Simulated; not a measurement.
# Geometry relaxation of SiC$_{20}$ (part 1 of 2)

- system: SiC$_{20}$ (slab, 21 atoms in the cell)
- method: DFT LDA, scalar-relativistic, plane waves, PAW, PAW set soft_1, no spin polarisation

The structure derives from a Materials Project entry. The input holds or restrains some coordinates. Figures and captions count atoms from 1; the log counts them from 0 in places.

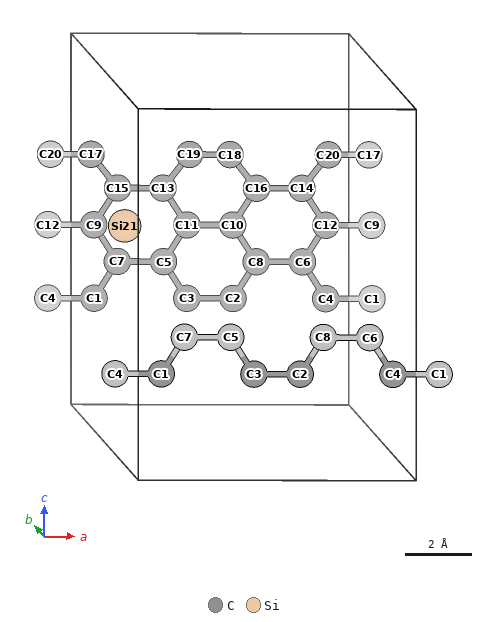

*The input geometry (ball-and-stick view of the cell of the calculation, with the vacuum cut short, seen slightly off an axis; neighbours outside the cell are drawn fainter; atoms are numbered from 1 in the order of the input). An atom can appear more than once, as a periodic image.*

**Input**
```yaml
crystal:
  lattice:
    - [8.4678362259, 0.0, 0.0]
    - [-2.1169590565, 8.6125407578, 0.0]
    - [0.0, 0.0, 20.238852219]
  atoms:
    - { symbol: C, position: [0.0782985465, 0.9798608525, 0.1976396664] }
    - { symbol: C, position: [0.5782985464, 0.9798608525, 0.1976396664] }
    - { symbol: C, position: [0.4116318798, 0.9798608525, 0.1976396664] }
    - { symbol: C, position: [0.9116318798, 0.9798608525, 0.1976396664] }
    - { symbol: C, position: [0.3232637596, 0.9597217051, 0.2574185988] }
    - { symbol: C, position: [0.8232637596, 0.9597217051, 0.2574185988] }
    - { symbol: C, position: [0.156597093, 0.9597217051, 0.2574185988] }
    - { symbol: C, position: [0.656597093, 0.9597217051, 0.2574185988] }
    - { symbol: C, position: [0.0672158667, 0.9395274142, 0.3171015104] }
    - { symbol: C, position: [0.5672158667, 0.9395274142, 0.3171015104] }
    - { symbol: C, position: [0.40254815, 0.9395274607, 0.3171013842] }
    - { symbol: C, position: [0.90254815, 0.9395274607, 0.3171013842] }
    - { symbol: C, position: [0.3115631202, 0.9192172007, 0.3770359519] }
    - { symbol: C, position: [0.8115631202, 0.9192172007, 0.3770359519] }
    - { symbol: C, position: [0.1480469498, 0.919217117, 0.3770361882] }
    - { symbol: C, position: [0.6480469498, 0.919217117, 0.3770361882] }
    - { symbol: C, position: [0.0480834488, 0.90065881, 0.4317859592] }
    - { symbol: C, position: [0.5480834488, 0.90065881, 0.4317859592] }
    - { symbol: C, position: [0.4022483205, 0.9006591698, 0.431785678] }
    - { symbol: C, position: [0.9022483205, 0.9006591698, 0.431785678] }
    - { symbol: Si, position: [0.0480834488, 1.40065881, 0.3790417662] }
basis:
  ecutwfc: 420
kpoints:
  mp_grid: { grid: [4, 3, 1] }
hamiltonian:
  xc: lda
  pseudopotentials: { kind: paw, paw: { folder: soft_1 } }
scf:
  occupations: { method: gaussian, width: 0.1 }
output:
  forces: true
  eigenvalues: true
  write_density: true
  write_potential: true
  elf: true
  volumetric_format: npy
relax:
  adjacent_minimum: "off"
  f_tol: 0.025
  max_steps: 16
  constraints:
    - { sites: [0, 1, 2, 3, 4, 5, 6, 7, 8, 9, 10, 11, 12, 13, 14, 15, 16, 17, 18, 19] }
    - { sites: [20], fix: xy }
efield:
  axis: 3
  dipole_correction: true
  ramp_width: 0.04
```

Machine: 4 threads of Arm Neoverse N1, 98 GiB of memory available, shared host.

Run as:
```bash
dft run input.yaml --threads 4 --pin off --max-ram 12288MiB --backend cpu --events-out ev --progress --plain --runs-dir out
```

**Output**
```
Warning: [file] the record states the generating functional pbe (its physics header spells it `PBE`), which answers neither for hamiltonian.xc's functional nor for the lda family's — results may be inconsistent (PPs are generated against a specific XC)
Warning: [file] the record states the generating functional pbe (its physics header spells it `PBE`), which answers neither for hamiltonian.xc's functional nor for the lda family's — results may be inconsistent (PPs are generated against a specific XC)
Engine: dft, aarch64-unknown-linux-gnu
Pseudopotentials: kind: paw
Pseudopotential: C, paw, valence charge 4, recommended cutoff 420 eV (normal), [file]
Pseudopotential: Si, paw, valence charge 4, recommended cutoff 420 eV (normal), [file]
Functional definition: SPW92
  exchange = slater_x
  correlation = pw_c
Crystal: 21 atoms, lattice volume = 1476.011 Å³
Basis set: ecut = 420 eV, 28845 PW (Γ)
Bands: 63, of which v1, the nominal top of the filled ones, is band 42 counted from 1 (41 counted from 0)
Symmetry: 1 space group operations
Space group: P1 (ITA 1), of the structure as read, at distance tolerance 1.1e-4 Å
k-points: 7 of 12 (time reversal used)
Non-local potential: C, projectors of the file, l = 0: 2, l = 1: 2, l = 2: 1
Non-local potential: Si, projectors of the file, l = 0: 2, l = 1: 2, l = 2: 1
PAW form: soft (Blöchl's): semilocal exchange-correlation on the pseudo side does not see the compensation charge
PAW frozen core: C, regenerated for the run's functional, and the local potential with it (the file was generated under x = pbe(κ = 0.804, μ = 0.2195149727645171), c = pbe(β = 0.06672455060314922))
PAW frozen core: Si, regenerated for the run's functional, and the local potential with it (the file was generated under x = pbe(κ = 0.804, μ = 0.2195149727645171), c = pbe(β = 0.06672455060314922))
PAW one-centre angular grid: C, 110 points (default); XC on 64 Gauss nodes
PAW one-centre angular grid: Si, 110 points (default); XC on 64 Gauss nodes
Initial wavefunctions: pseudopotential atomic-orbital guess
Functional: x = slater, c = lda
SCF iter   1: F=—  HF=-5463.587333 eV  |F-HF|=—  |Δ(HF+E_count)|=         —  Δρ=4.99e-2  dr2=5.82e1  ethr=3.10e-3  p=0.000 e·Å  D=1.39e-7 V/Å  ΔV_dip=-0.00 eV  dr2_dipole=1.33e0  V_vac-E_F(+/−)=7.88/7.88 eV  ⟨swp⟩=11.9  Hψ=2697  notcnv=0  defer=36
efield: sawtooth ramp at fractional position 0.7947 (placed from the atoms, in the widest stretch of the axis that holds none; the zero of the levels goes with the place), width 0.0400; the density the first Hamiltonian is built on has a dipole p = 0.000 e·Å; the dipole correction subtracts the counter field D = 1.39e-7 V/Å, which shifts the + side's vacuum level by -0.00 eV against the − side's; the planar-averaged density in the ramp window peaks in size at 2.8e-7 e/Å³
preconditioner: auto → LDOS  [insulator: Δε(μ)=0.224 eV  Ē_g=11.473 eV  σ=0.100 eV  W_gap=0.88  n_scr=118 (ndim 8)  ℏωp=7.8 eV  f_vac=0.726  D(μ)=2.25/eV (n_scr^D=2)  ε∞_Penn≈1.5  β→1.0]
SCF iter   2: F=—  HF=-5535.297877 eV  |F-HF|=—  |Δ(HF+E_count)|=    7.17e1  Δρ=1.03e-1  dr2=1.13e3  ethr=3.10e-3  p=2.212 e·Å  D=2.71e-1 V/Å  ΔV_dip=-5.49 eV  dr2_dipole=6.17e1  V_vac-E_F(+/−)=2.07/7.56 eV  ⟨swp⟩=20.1  Hψ=5158  notcnv=0  defer=100  recentre
SCF iter   3: F=—  HF=-5451.579184 eV  |F-HF|=—  |Δ(HF+E_count)|=    8.37e1  Δρ=3.12e-2  dr2=3.36e1  ethr=3.10e-3  p=-0.041 e·Å  D=-4.99e-3 V/Å  ΔV_dip=0.10 eV  dr2_dipole=1.67e0  V_vac-E_F(+/−)=6.95/6.85 eV  ⟨swp⟩=12.1  Hψ=3207  notcnv=0  defer=77
SCF iter   4: F=—  HF=-5442.325674 eV  |F-HF|=—  |Δ(HF+E_count)|=    9.25e0  Δρ=9.95e-3  dr2=9.53e0  ethr=3.10e-3  p=0.225 e·Å  D=2.76e-2 V/Å  ΔV_dip=-0.56 eV  dr2_dipole=4.94e-1  V_vac-E_F(+/−)=5.13/5.69 eV  ⟨swp⟩=3.7  Hψ=922  notcnv=0  defer=86
SCF iter   5: F=—  HF=-5441.952690 eV  |F-HF|=—  |Δ(HF+E_count)|=   3.73e-1  Δρ=7.79e-3  dr2=3.86e0  ethr=3.10e-3  p=0.408 e·Å  D=5.00e-2 V/Å  ΔV_dip=-1.01 eV  dr2_dipole=2.73e-1  V_vac-E_F(+/−)=5.60/6.61 eV  ⟨swp⟩=3.3  Hψ=605  notcnv=0  defer=73
SCF iter   6: F=—  HF=-5441.715304 eV  |F-HF|=—  |Δ(HF+E_count)|=   2.37e-1  Δρ=5.59e-3  dr2=2.13e0  ethr=3.10e-3  p=0.345 e·Å  D=4.23e-2 V/Å  ΔV_dip=-0.86 eV  dr2_dipole=1.27e-1  V_vac-E_F(+/−)=5.47/6.33 eV  ⟨swp⟩=1.1  Hψ=473  notcnv=0  defer=73
SCF iter   7: F=—  HF=-5441.740269 eV  |F-HF|=—  |Δ(HF+E_count)|=   2.50e-2  Δρ=6.99e-3  dr2=3.51e0  ethr=2.54e-3  p=0.287 e·Å  D=3.52e-2 V/Å  ΔV_dip=-0.71 eV  dr2_dipole=5.04e-1  V_vac-E_F(+/−)=5.16/5.87 eV  ⟨swp⟩=1.0  Hψ=403  notcnv=0  defer=73
SCF iter   8: F=—  HF=-5441.646619 eV  |F-HF|=—  |Δ(HF+E_count)|=   9.36e-2  Δρ=4.27e-3  dr2=1.38e0  ethr=2.54e-3  p=0.341 e·Å  D=4.18e-2 V/Å  ΔV_dip=-0.85 eV  dr2_dipole=1.73e-1  V_vac-E_F(+/−)=5.13/5.98 eV  ⟨swp⟩=1.0  Hψ=466  notcnv=0  defer=75
SCF iter   9: F=—  HF=-5441.612408 eV  |F-HF|=—  |Δ(HF+E_count)|=   3.42e-2  Δρ=1.18e-3  dr2=5.78e-2  ethr=1.64e-3  p=0.401 e·Å  D=4.91e-2 V/Å  ΔV_dip=-0.99 eV  dr2_dipole=1.70e-3  V_vac-E_F(+/−)=5.12/6.12 eV  ⟨swp⟩=1.0  Hψ=358  notcnv=0  defer=75
SCF iter  10: F=—  HF=-5441.610284 eV  |F-HF|=—  |Δ(HF+E_count)|=   2.12e-3  Δρ=9.00e-4  dr2=8.03e-2  ethr=6.88e-5  p=0.404 e·Å  D=4.96e-2 V/Å  ΔV_dip=-1.00 eV  dr2_dipole=4.79e-3  V_vac-E_F(+/−)=5.14/6.14 eV  ⟨swp⟩=2.0  Hψ=534  notcnv=0  defer=77
SCF iter  11: F=—  HF=-5441.609460 eV  |F-HF|=—  |Δ(HF+E_count)|=   8.25e-4  Δρ=9.76e-4  dr2=7.98e-2  ethr=6.88e-5  p=0.402 e·Å  D=4.93e-2 V/Å  ΔV_dip=-1.00 eV  dr2_dipole=1.04e-2  V_vac-E_F(+/−)=5.09/6.09 eV  ⟨swp⟩=1.0  Hψ=358  notcnv=0  defer=77
SCF iter  12: F=—  HF=-5441.608133 eV  |F-HF|=—  |Δ(HF+E_count)|=   1.33e-3  Δρ=5.21e-4  dr2=2.21e-2  ethr=6.88e-5  p=0.411 e·Å  D=5.04e-2 V/Å  ΔV_dip=-1.02 eV  dr2_dipole=2.84e-3  V_vac-E_F(+/−)=5.08/6.10 eV  ⟨swp⟩=1.0  Hψ=401  notcnv=0  defer=75
SCF iter  13: F=—  HF=-5441.607775 eV  |F-HF|=—  |Δ(HF+E_count)|=   3.58e-4  Δρ=2.78e-4  dr2=6.28e-3  ethr=2.63e-5  p=0.418 e·Å  D=5.13e-2 V/Å  ΔV_dip=-1.04 eV  dr2_dipole=7.99e-4  V_vac-E_F(+/−)=5.07/6.11 eV  ⟨swp⟩=1.1  Hψ=359  notcnv=0  defer=75
SCF iter  14: F=—  HF=-5441.607573 eV  |F-HF|=—  |Δ(HF+E_count)|=   2.02e-4  Δρ=8.59e-5  dr2=5.54e-4  ethr=7.47e-6  p=0.422 e·Å  D=5.18e-2 V/Å  ΔV_dip=-1.05 eV  dr2_dipole=6.99e-5  V_vac-E_F(+/−)=5.07/6.12 eV  ⟨swp⟩=1.1  Hψ=392  notcnv=0  defer=75
SCF iter  15: F=—  HF=-5441.607555 eV  |F-HF|=—  |Δ(HF+E_count)|=   1.80e-5  Δρ=2.56e-5  dr2=1.75e-5  ethr=6.59e-7  p=0.424 e·Å  D=5.20e-2 V/Å  ΔV_dip=-1.05 eV  dr2_dipole=7.99e-7  V_vac-E_F(+/−)=5.07/6.12 eV  ⟨swp⟩=1.7  Hψ=495  notcnv=0  defer=75
SCF iter  16: F=-5441.607554 eV  HF=-5441.607559 eV  |F-HF|=4.72e-6  |Δ(HF+E_count)|=   4.09e-6  Δρ=2.57e-5  dr2=1.55e-5  ethr=1.86e-8  p=0.424 e·Å  D=5.20e-2 V/Å  ΔV_dip=-1.05 eV  dr2_dipole=1.32e-9  V_vac-E_F(+/−)=5.07/6.12 eV  ⟨swp⟩=40.1  Hψ=6082  notcnv=0
SCF 1 converged in 16 iterations: F = -5441.607554 eV  dr2 = 1.55e-5
  greatest PAW one-centre occupation: 0.763 electrons in one spin orbital (limit 2), on the Si atom at site 20 (counted from 0), in its partial waves of l = 0
relax step   1: F+E_penalty+E_count = -5441.60755407 eV  Δ(F+E_penalty+E_count) = +0.000e0 eV  max|allowed force component| = 2.180e-2 eV/Å  Δτ_max = 0.0000 Å  (16 SCF iters, dr2 threshold 1.56e-5 eV, accepted)
Initial density: handed on by an earlier stage of this run
Initial wavefunctions: those handed on with the density
iter 1 solved again at ethr=1.85e-8 eV; its pass at ethr=3.10e-3 eV (dr2=1.55e-5 eV) is discarded
SCF iter   1: F=—  HF=-5441.607559 eV  |F-HF|=—  |Δ(HF+E_count)|=         —  Δρ=2.57e-5  dr2=1.55e-5  ethr=1.85e-8  p=0.424 e·Å  D=5.20e-2 V/Å  ΔV_dip=-1.05 eV  dr2_dipole=1.28e-9  V_vac-E_F(+/−)=5.07/6.12 eV  ⟨swp⟩=1.0  Hψ=1078  notcnv=0
efield: sawtooth ramp at fractional position 0.7947 (handed on by an earlier solve), width 0.0400; the density the first Hamiltonian is built on has a dipole p = 0.424 e·Å; the dipole correction subtracts the counter field D = 5.20e-2 V/Å, which shifts the + side's vacuum level by -1.05 eV against the − side's; the planar-averaged density in the ramp window peaks in size at 4.9e-7 e/Å³
preconditioner: auto → LDOS  [insulator: Δε(μ)=0.228 eV  Ē_g=10.925 eV  σ=0.100 eV  W_gap=0.56  n_scr=118 (ndim 8)  ℏωp=8.6 eV  f_vac=0.746  D(μ)=32.25/eV (n_scr^D=202)  ε∞_Penn≈1.6  β→1.0]
SCF iter   2: F=—  HF=-5441.607566 eV  |F-HF|=—  |Δ(HF+E_count)|=   7.56e-6  Δρ=6.66e-5  dr2=8.80e-5  ethr=1.85e-8  p=0.424 e·Å  D=5.20e-2 V/Å  ΔV_dip=-1.05 eV  dr2_dipole=1.18e-7  V_vac-E_F(+/−)=5.07/6.12 eV  ⟨swp⟩=2.0  Hψ=515  notcnv=0  recentre
SCF iter   3: F=—  HF=-5441.607560 eV  |F-HF|=—  |Δ(HF+E_count)|=   6.35e-6  Δρ=9.61e-6  dr2=2.74e-6  ethr=1.85e-8  p=0.424 e·Å  D=5.20e-2 V/Å  ΔV_dip=-1.05 eV  dr2_dipole=3.12e-8  V_vac-E_F(+/−)=5.07/6.12 eV  ⟨swp⟩=2.0  Hψ=464  notcnv=0
SCF iter   4: F=—  HF=-5441.607562 eV  |F-HF|=—  |Δ(HF+E_count)|=   1.51e-6  Δρ=4.99e-6  dr2=6.30e-7  ethr=3.27e-9  p=0.425 e·Å  D=5.21e-2 V/Å  ΔV_dip=-1.05 eV  dr2_dipole=2.59e-10  V_vac-E_F(+/−)=5.07/6.12 eV  ⟨swp⟩=1.3  Hψ=363  notcnv=0
SCF iter   5: F=—  HF=-5441.607562 eV  |F-HF|=—  |Δ(HF+E_count)|=   1.77e-7  Δρ=4.19e-6  dr2=3.57e-7  ethr=7.50e-10  p=0.425 e·Å  D=5.21e-2 V/Å  ΔV_dip=-1.05 eV  dr2_dipole=2.13e-9  V_vac-E_F(+/−)=5.07/6.12 eV  ⟨swp⟩=2.1  Hψ=474  notcnv=0
SCF iter   6: F=-5441.607562 eV  HF=-5441.607562 eV  |F-HF|=1.82e-8  |Δ(HF+E_count)|=   8.87e-9  Δρ=8.12e-7  dr2=1.75e-8  ethr=1.19e-10  p=0.425 e·Å  D=5.21e-2 V/Å  ΔV_dip=-1.05 eV  dr2_dipole=5.19e-10  V_vac-E_F(+/−)=5.07/6.12 eV  ⟨swp⟩=15.4  Hψ=3198  notcnv=0
SCF 2 converged in 6 iterations: F = -5441.607562 eV  dr2 = 1.75e-8
relax step   2: F+E_penalty+E_count = -5441.60756171 eV  Δ(F+E_penalty+E_count) = -7.637e-6 eV  max|allowed force component| = 2.180e-2 eV/Å  Δτ_max = 0.0000 Å  (6 SCF iters, accepted)
```

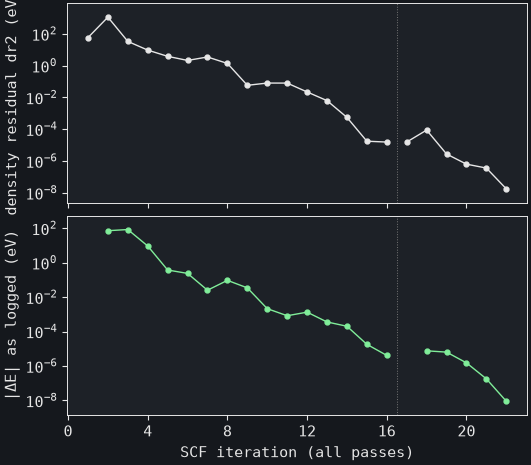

*Convergence of the self-consistent field: density residual dr2 and size of the energy change against the SCF iteration. The dotted lines part the SCF passes of the relaxation: geometry steps, rejected trials and re-solves on a re-selected basis.*

The passes take 16 and 6 iterations.

```
WARN: The output density's exchange-correlation potential varies sharply where the density is thin. Do not read a vacuum level from v_tot or v_xc, or from such a field of the output density. On a cell that repeats whose density bears no net charge and no dipole along the vacuum's axis use v_es (v_loc + v_h of the components); under efield.dipole_correction with no amplitude use v_es + v_field, which holds any external_charges[].barrier, or the levels of the report's work_function block, which leave it out; under a non-zero efield.amplitude the vacuum is tilted and has no level; on a cell that repeats and bears such a dipole with no correction it is tilted too, and efield.dipole_correction with no amplitude gives each side of its ramp a level where efield: is served; in a cell that repeats whose density bears a net charge (total_charge, or a fill off its count) it is curved and has none; of a slab under crystal.periodic whose density bears no net charge use v_es, which has a level on each side, short of where the two are joined; of another it falls or rises all the way out and has none; of a slab beside external_charges read slab_vacuum_level instead, which it has where they leave it neutral. The grid or the basis barely resolves most such structure, and the values can differ between equally converged runs; as a rule a tighter scf.convergence.dr2_threshold does not remove it. Where the density itself ripples (under the LDA too) a higher basis.ecutwfc lessens it. The files hold the spikes' plane waves up to the density's cutoff. Files: v_tot_of_output_density and the like, and their columns of v_z.tsv (output.write_potential); v_xc_of_output_density and the like, and their columns of v_comp_z.tsv (output.write_potential_components). Measured: with its Gaussian average of σ = 0.25 Å subtracted twice, the exchange-correlation potential is over 0.1 eV at 399 of the grid points where the equally averaged density (valence and model cores) is under 1e-3 e/Å³, and 0.426 eV at the most among them, at an averaged density of 5.0e-5 e/Å³. The input density's (outcome.potential() and, of a run that writes arrays, v_tot and v_xc) is over 0.1 eV, so measured, at 391 points of its own thin density, 0.426 eV at the most. See output.write_potential in the manual, Limitations
SCF converged after 6 iterations
Free energy (F): -5441.607562 eV
Harris-Foulkes:  -5441.607562 eV  (|F-HF|=1.82e-8)
Internal energy: -5441.446302 eV  (E = F + TS)
E sigma→0 (E₀):  -5441.526932 eV
Entropy (-TS):   -0.161259 eV (-7.679 meV/atom)
Fermi energy:    -3.869459 eV
Dipole field:    D = 0.052079 V/Å  (p = 0.424802 e·Å, saw-weighted, corrected)
Work function:   Φ+ = 5.0655 eV   Φ− = 6.1195 eV
Levels:          The Fermi level and band energies are counted from a zero that moves with the ramp; work functions are not
```

The LDA relaxation behind this (21 atoms in its input) took 1.7 min of wall time on 4 threads of Arm Neoverse N1. The machine was shared, and the program was a development build.
